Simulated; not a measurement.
Run report: SnO2, band-structure calculation (part 2 of 2)

Continued. System: SnO2 (I4₁/amd, 6 atoms in the cell). Method: DFT, HSE06, plane waves, PAW, no spin polarisation; cutoff 420 eV, 6×6×6 k-mesh, fixed occupations. The structure derives from a Materials Project entry. The geometry comes from this level: r2SCAN (a point of a series of strains). It belongs to a series of runs on one base structure; here: epitaxial_xy strain -5.0%.

Geometry of the input (Å; fractional positions):
```
-1.9007  1.9007  5.4585
1.9007  -1.9007  5.4585
1.9007  1.9007  -5.4585
Sn 0.7500  0.2500  0.5000
Sn 0.0000  0.0000  0.0000
O  0.8033  0.8033  0.0000
O  0.9467  0.4467  0.5000
O  0.1967  0.1967  0.0000
O  0.5533  0.0533  0.5000
```

File bands.tsv, continued
```
# largest_residual_norms_ev = 2.675e-4 2.590e-4 2.724e-4 2.727e-4 2.289e-4 1.625e-4 1.973e-4 3.043e-4 2.569e-4 3.415e-4 2.843e-4 2.853e-4 2.597e-4 2.720e-4 7.985e-4 7.990e-4 9.460e-4 7.358e-4 1.308e-3 1.763e-3 9.263e-4 1.039e-3 1.434e-3 1.357e-3 1.177e-3 1.052e-3 1.561e-3 2.456e-3 1.863e-3 1.864e-3 1.570e-3
0.000000	-22.071873	-21.870683	-21.732665	-20.921536	-20.812524	-20.812524	-20.679675	-20.679675	-20.582801	-20.555394	-20.280266	-16.993294	-16.746023	-15.709650	-4.907433	-4.907433	-4.828564	-4.048806	-3.595578	-3.595578	-1.691715	-0.758519	-0.758519	-0.746363	-0.491472	-0.491472	3.565640	8.158703	10.443229	10.942450	11.055863
1.168776	-21.405045	-21.405045	-21.084230	-21.084230	-20.920408	-20.920408	-20.698098	-20.698098	-20.628554	-20.628554	-17.947739	-17.947739	-17.716693	-17.716693	-8.054684	-8.054684	-3.967886	-3.967886	-2.544027	-2.544027	-0.993974	-0.993974	-0.740803	-0.740803	-0.151118	-0.151118	9.849656	9.849656	9.893460	9.893460	10.876666
1.456546	-21.404743	-21.404743	-21.085376	-21.085376	-20.920870	-20.920870	-20.690408	-20.690408	-20.634938	-20.634938	-17.947685	-17.947685	-17.716679	-17.716679	-8.054074	-8.054074	-3.997522	-3.997522	-2.412361	-2.412361	-1.328394	-1.328394	-0.390451	-0.390451	-0.269680	-0.269680	9.733535	9.733535	10.233522	10.233522	10.590184
2.282996	-21.876701	-21.755181	-21.277339	-21.153039	-20.830344	-20.797435	-20.754122	-20.663964	-20.601097	-20.591915	-18.532471	-18.033459	-17.795576	-16.165248	-6.855549	-6.089643	-4.805912	-3.351325	-2.676278	-2.673457	-1.652791	-1.453246	-0.970232	-0.948742	-0.574322	-0.178295	7.161732	8.525724	9.824622	10.666690	11.440472
3.158113	-22.119596	-22.119596	-21.223317	-21.223317	-20.850649	-20.850649	-20.638954	-20.638954	-20.569105	-20.569105	-19.153990	-19.153990	-15.645532	-15.645532	-5.276683	-5.276683	-3.535720	-3.535720	-2.824612	-2.824612	-2.654006	-2.654006	-1.310525	-1.310525	-0.333153	-0.333153	6.506716	6.506716	8.991813	8.991813	14.807457
3.857574	-21.910667	-21.782835	-21.311922	-21.029559	-20.835194	-20.820344	-20.771600	-20.657194	-20.603070	-20.588279	-18.533855	-18.342816	-17.571446	-16.051427	-6.563317	-6.124110	-4.866986	-3.223991	-2.673788	-2.640645	-2.604216	-1.091776	-0.921821	-0.857336	-0.455576	-0.132198	7.077753	8.581460	9.391617	10.383496	12.297488
4.486661	-21.910667	-21.782835	-21.311922	-21.029559	-20.835194	-20.820344	-20.771600	-20.657194	-20.603070	-20.588279	-18.533855	-18.342816	-17.571446	-16.051427	-6.563317	-6.124110	-4.866986	-3.223991	-2.673788	-2.640645	-2.604216	-1.091776	-0.921821	-0.857336	-0.455576	-0.132198	7.077753	8.581460	9.391617	10.383496	12.297488
5.186122	-21.463121	-21.463121	-21.089167	-21.089167	-20.899451	-20.899451	-20.707124	-20.707124	-20.625880	-20.625880	-18.140640	-18.140640	-17.478343	-17.478343	-7.892937	-7.892937	-3.994745	-3.994745	-2.592405	-2.592405	-1.207608	-1.207608	-0.499593	-0.499593	-0.201752	-0.201752	9.250140	9.250140	10.282349	10.282349	11.011314
5.815209	-21.463121	-21.463121	-21.089167	-21.089167	-20.899451	-20.899451	-20.707124	-20.707124	-20.625880	-20.625880	-18.140640	-18.140640	-17.478343	-17.478343	-7.892937	-7.892937	-3.994745	-3.994745	-2.592405	-2.592405	-1.207608	-1.207608	-0.499593	-0.499593	-0.201752	-0.201752	9.250140	9.250140	10.282349	10.282349	11.011314
6.392106	-21.489492	-21.309300	-21.283839	-21.140771	-20.936916	-20.812419	-20.708606	-20.708605	-20.628287	-20.621754	-18.315342	-17.926806	-17.667191	-17.238165	-8.320313	-7.350000	-4.573465	-3.321856	-2.697123	-2.181185	-1.251889	-1.234772	-0.904761	-0.792834	-0.254509	0.087785	8.814690	9.690611	10.142060	10.147353	11.340805
```

File rho_z.tsv
```
# z_ang	rho[e/angstrom^3]
# format = dft-planar-average/11
# lattice	-1.900655639	1.900655639	5.458518525
# lattice	1.900655639	-1.900655639	5.458518525
# lattice	1.900655639	1.900655639	-5.458518525
# sites	6
# site	50	0.000000000	1.900655639	2.729259263
# site	50	0.000000000	0.000000000	0.000000000
# site	8	0.000000000	0.000000000	8.769643032
# site	8	0.000000000	1.900655639	4.876653281
# site	8	0.000000000	0.000000000	2.147394019
# site	8	-0.000000000	1.900655639	0.581865244
0.000000	9.384492e-1
0.135210	9.271313e-1
0.270420	8.941426e-1
0.405629	8.423029e-1
0.540839	7.760688e-1
0.676049	7.011699e-1
0.811259	6.240686e-1
0.946468	5.512347e-1
1.081678	4.883420e-1
1.216888	4.396362e-1
1.352098	4.077320e-1
1.487308	3.938890e-1
1.622517	3.985131e-1
1.757727	4.214792e-1
1.892937	4.620153e-1
2.028147	5.182420e-1
2.163356	5.867360e-1
2.298566	6.624808e-1
2.433776	7.393080e-1
2.568986	8.106515e-1
2.704195	8.703354e-1
2.839405	9.132111e-1
2.974615	9.356045e-1
3.109825	9.356045e-1
3.245035	9.132111e-1
3.380244	8.703354e-1
3.515454	8.106515e-1
3.650664	7.393080e-1
3.785874	6.624808e-1
3.921083	5.867360e-1
4.056293	5.182420e-1
4.191503	4.620153e-1
4.326713	4.214792e-1
4.461923	3.985131e-1
4.597132	3.938890e-1
4.732342	4.077320e-1
4.867552	4.396362e-1
5.002762	4.883420e-1
5.137971	5.512347e-1
5.273181	6.240686e-1
5.408391	7.011699e-1
5.543601	7.760688e-1
5.678811	8.423029e-1
5.814020	8.941426e-1
5.949230	9.271313e-1
```

File v_z.tsv
```
# z_ang	v_es[eV]	v_tot[eV]
# format = dft-planar-average/11
# xc	hse06
# density_cutoff_ev	1680
# datasets	Sn=:simpson_from_first_knot:soft:fock:shift=0	O=:simpson_from_first_knot:soft:fock:shift=0
# lattice	-1.900655639	1.900655639	5.458518525
# lattice	1.900655639	-1.900655639	5.458518525
# lattice	1.900655639	1.900655639	-5.458518525
# sites	6
# site	50	0.000000000	1.900655639	2.729259263
# site	50	0.000000000	0.000000000	0.000000000
# site	8	0.000000000	0.000000000	8.769643032
# site	8	0.000000000	1.900655639	4.876653281
# site	8	0.000000000	0.000000000	2.147394019
# site	8	-0.000000000	1.900655639	0.581865244
0.000000	6.635703e0	-2.345163e0
0.135210	6.645669e0	-2.322391e0
0.270420	6.675426e0	-2.254918e0
0.405629	6.722114e0	-2.147586e0
0.540839	6.776672e0	-2.012584e0
0.676049	6.829776e0	-1.863637e0
0.811259	6.880292e0	-1.707945e0
0.946468	6.940889e0	-1.540766e0
1.081678	7.038165e0	-1.344805e0
1.216888	7.197050e0	-1.104563e0
1.352098	7.376176e0	-8.694839e-1
1.487308	7.479521e0	-7.411393e-1
1.622517	7.443025e0	-7.860365e-1
1.757727	7.289799e0	-9.802467e-1
1.892937	7.110379e0	-1.229193e0
2.028147	6.982645e0	-1.448076e0
2.163356	6.908092e0	-1.626469e0
2.298566	6.854838e0	-1.786700e0
2.433776	6.803806e0	-1.939118e0
2.568986	6.749064e0	-2.082648e0
2.704195	6.697119e0	-2.205600e0
2.839405	6.658108e0	-2.294112e0
2.974615	6.638198e0	-2.339455e0
3.109825	6.638198e0	-2.339455e0
3.245035	6.658108e0	-2.294112e0
3.380244	6.697119e0	-2.205600e0
3.515454	6.749064e0	-2.082648e0
3.650664	6.803806e0	-1.939118e0
3.785874	6.854838e0	-1.786700e0
3.921083	6.908092e0	-1.626469e0
4.056293	6.982645e0	-1.448076e0
4.191503	7.110379e0	-1.229193e0
4.326713	7.289799e0	-9.802467e-1
4.461923	7.443025e0	-7.860365e-1
4.597132	7.479521e0	-7.411393e-1
4.732342	7.376176e0	-8.694839e-1
4.867552	7.197050e0	-1.104563e0
5.002762	7.038165e0	-1.344805e0
5.137971	6.940889e0	-1.540766e0
5.273181	6.880292e0	-1.707945e0
5.408391	6.829776e0	-1.863637e0
5.543601	6.776672e0	-2.012584e0
5.678811	6.722114e0	-2.147586e0
5.814020	6.675426e0	-2.254918e0
5.949230	6.645669e0	-2.322391e0
```

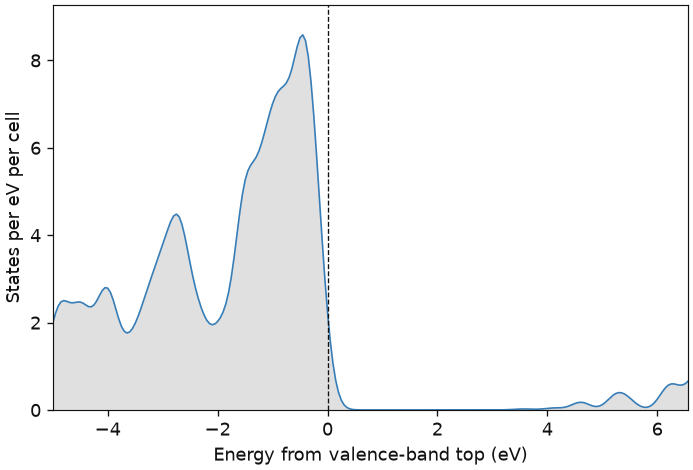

**Figure 1.** Density of states (the curve is built from the levels of the k mesh with Gaussians 0.4 eV wide, which also blur the band edges), with energies from the valence-band top. There is a gap of 3.57 eV on the k-point mesh. Small ripples come from the finite k-point mesh.

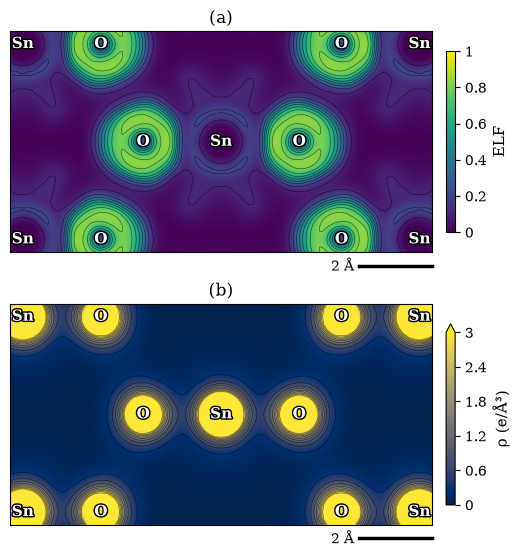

**Figure 2.** (a) ELF; (b) valence charge density (pseudo) on the (110) plane of the conventional cell. Sn–O (2.15 Å): ρ is about 0.54 e/Å³ halfway; the ELF is about 0.20 at the midpoint. Away from the nuclei the density in this plane falls to 0.01 e/Å³ at its lowest. In a PAW calculation such maps are meaningful between the atoms, not at the nuclei.

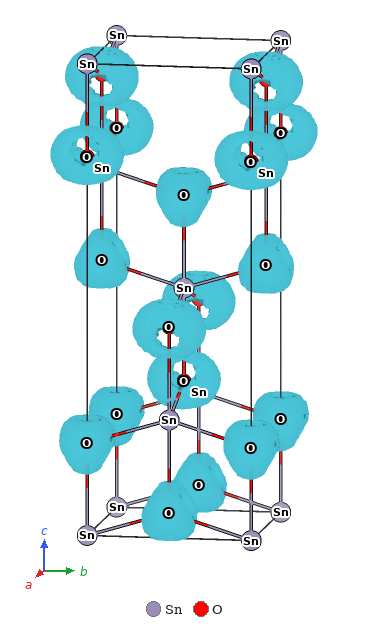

**Figure 3.** Isosurface of the ELF at 0.8 (cyan), seen slightly off an axis. Only the valence region is drawn (cores and ρ < 0.01 e/Å³ removed). Sticks mark near contacts. The outline is the cell set on symmetry axes. Along the contacts the grid gives the following. Sn–O (1.99 Å): the ELF is about 0.25 at the midpoint. Sn–O (2.15 Å): the ELF is about 0.20 at the midpoint.

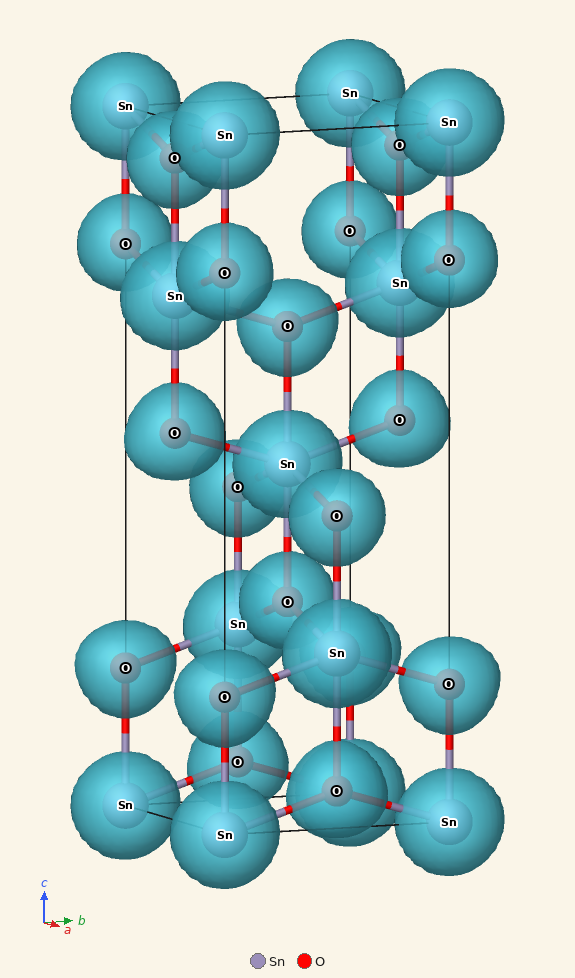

**Figure 4.** Isosurface of the valence pseudo-density at 1 e/Å³ (cyan), seen slightly off an axis. Sticks mark near contacts. The outline is the cell set on symmetry axes. At this value the density breaks into separate islands; it holds about 70 % of the electrons treated as valence (semicore included). It is pinched off along the Sn–O (1.99 Å) and Sn–O (2.15 Å) contacts. On the grid the lowest density along these lines, outside the cores, is 0.76 e/Å³ (Sn–O, 1.99 Å) and 0.54 e/Å³ (Sn–O, 2.15 Å).

Summary

```json
{"quantity": "outcome", "value": "converged"}
{"quantity": "space group (tolerance 0.01 Å)", "value": "I4₁/amd (141)"}
{"quantity": "electrons treated", "value": "52"}
{"quantity": "free energy", "value": "−14324.8312 eV"}
{"quantity": "Fermi energy", "value": "6.381 eV"}
{"quantity": "gap on the k-point mesh", "value": "3.57 eV"}
{"quantity": "pressure", "value": "7.81 GPa"}
{"quantity": "largest force (length of the vector)", "value": "0.038 eV/Å"}
{"quantity": "wall time", "value": "2.6 min (CPU time 9.2 min)"}
{"quantity": "peak memory", "value": "3.2 GiB"}
```

Warnings of the run: the exchange loop's threshold is looser than advised for the stress; the SCF threshold is looser than advised for the printed stress.

Hardware used: 4 threads of Arm Neoverse V2. The host was shared with other jobs. The program was a development build.
